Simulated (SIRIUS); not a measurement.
# A series of single points on TaF$_{3}$

System: TaF$_{3}$ (Pm-3m, 4 atoms in the cell).
Method: Kohn-Sham DFT of a periodic cell, PBEsol, dojo-sr-pbesol-0.4.1-standard, no spin polarisation (SIRIUS 7.12.0).

The 7 runs differ only in the geometry, by an even scaling of the cell at fixed fractional positions. The structure derives from an entry of the Crystallography Open Database.

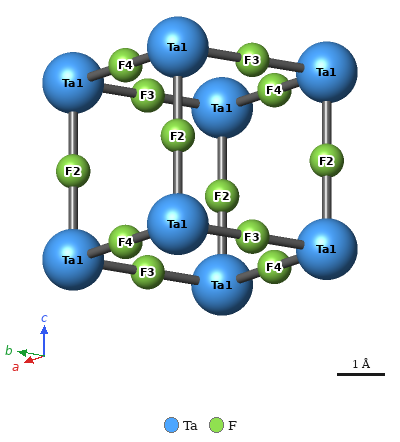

Figure 1. The structure of run 4 (ball-and-stick view of the cell of the calculation, seen at an oblique angle; atoms are numbered from 1 in the order of the input). An atom can appear more than once, as a periodic image.

### Input of run 4
```
{
  "control": {
    "processing_unit": "cpu",
    "verbosity": 2,
    "num_bands_to_print": 26,
    "print_forces": true,
    "print_stress": true
  },
  "parameters": {
    "electronic_structure_method": "pseudopotential",
    "xc_functionals": ["XC_GGA_X_PBE_SOL", "XC_GGA_C_PBE_SOL"],
    "gk_cutoff": 9.2,
    "pw_cutoff": 18.4,
    "ngridk": [7, 7, 7],
    "shiftk": [0, 0, 0],
    "smearing": "fermi_dirac",
    "smearing_width": 0.0018374661,
    "num_bands": 26,
    "num_mag_dims": 0,
    "num_dft_iter": 100,
    "energy_tol": 1e-08,
    "density_tol": 1e-06
  },
  "iterative_solver": {
    "type": "davidson",
    "min_tolerance": 1e-10
  },
  "mixer": {
    "type": "anderson",
    "beta": 0.7,
    "max_history": 8
  },
  "settings": {
    "tol_ne": 1e-10,
    "pseudo_grid_cutoff": 6.5
  },
  "unit_cell": {
    "lattice_vectors": [
      [7.37219955739, 0.0, 0.0],
      [0.0, 7.37219955739, 0.0],
      [0.0, 0.0, 7.37219955739]
    ],
    "atom_coordinate_units": "lattice",
    "atom_types": ["Ta", "F"],
    "atom_files": {
      "F": "F.json",
      "Ta": "Ta.json"
    },
    "atoms": {
      "Ta": [
        [0.0, 0.0, 0.0]
      ],
      "F": [
        [0.0, 0.0, 0.5],
        [0.0, 0.5, 0.0],
        [0.5, 0.0, 0.0]
      ]
    }
  }
}
```

Command:
```bash
upf_to_json F.upf
upf_to_json Ta.upf
OMP_NUM_THREADS=1 sirius.scf --input=sirius.json --output=out.json --task=0
```

Run 5 differs from it as follows:
```diff
-      [7.37219955739, 0.0, 0.0],
-      [0.0, 7.37219955739, 0.0],
-      [0.0, 0.0, 7.37219955739]
+      [7.42102349381, 0.0, 0.0],
+      [0.0, 7.42102349381, 0.0],
+      [0.0, 0.0, 7.42102349381]
```

### Results, with one run withheld

```csv
run,volume per atom (Å³),"free energy per atom, from the lowest run given (meV)",pressure (GPa)
1,13.953,220.32,32.80
2,14.250,164.17,27.87
3,14.547,116.74,23.37
4,14.843,77.29,19.24
5,15.140,?,?
6,15.437,19.60,12.12
7,15.734,0.00,9.07
```

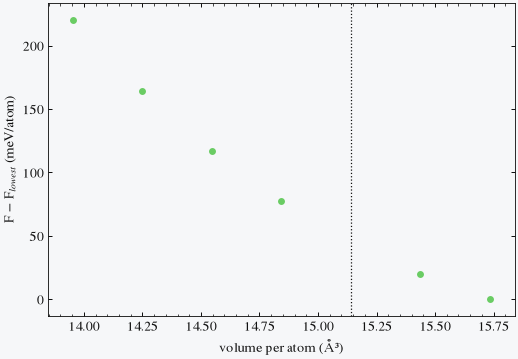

Figure 2. Free energy per atom of the runs given; the dotted line marks run 5.

What should run 5 give?

A cubic polynomial in V^(−2/3) (the Birch–Murnaghan form), fitted to the 6 runs given, misses them by at most 0.07 meV per atom. With x = V^(−2/3) − 0.16610 Å⁻², it reads F = 86.087 + 16844 x + 6.2235e+05 x² − 1.0511e+05 x³ (meV per atom). At run 5 it gives 45.13 meV per atom, and the run itself gives 45.14. The slope of the fit gives a pressure −dF/dV of 15.54 GPa there, and the run prints 15.50 GPa. The fit has no minimum inside this range.

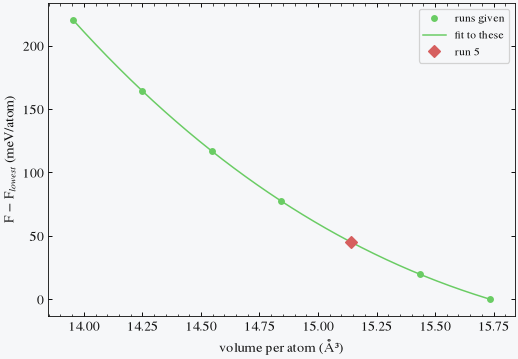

Figure 3. The fit and the withheld run.

### Some lines of the output (run 5)
```
[...]
[find] Total energy                   :    -138.83976686 (Ha),    -277.67953373 (Ry)
[find] Free energy (E-TS)             :    -138.84098576 (Ha),    -277.68197152 (Ry)
[find] Efermi                         :       0.35764852
[find] Total energy                   :    -138.83976687 (Ha),    -277.67953373 (Ry)
[find] Free energy (E-TS)             :    -138.84098576 (Ha),    -277.68197153 (Ry)
[find] Efermi                         :       0.35765085
[find] Free energy (E-TS)             :    -138.84098577 (Ha),    -277.68197153 (Ry)
[find] Efermi                         :       0.35765105
[find] Total energy                   :    -138.83976685 (Ha),    -277.67953370 (Ry)
[find] Efermi                         :       0.35764919
[find] Total energy                   :    -138.83976685 (Ha),    -277.67953369 (Ry)
[find] Efermi                         :       0.35764878
[find] Efermi                         :       0.35764882
[find] Efermi                         :       0.35764884
```

Notes: Spin–orbit coupling is left out, which matters for Ta.

Timing: 7 timed runs behind this (PBEsol single point; inputs of 4 atoms) took 39 to 46 s of wall time each (median 40 s), on one thread of Intel Xeon 6975P-C (Granite Rapids). The hosts were shared with other jobs.
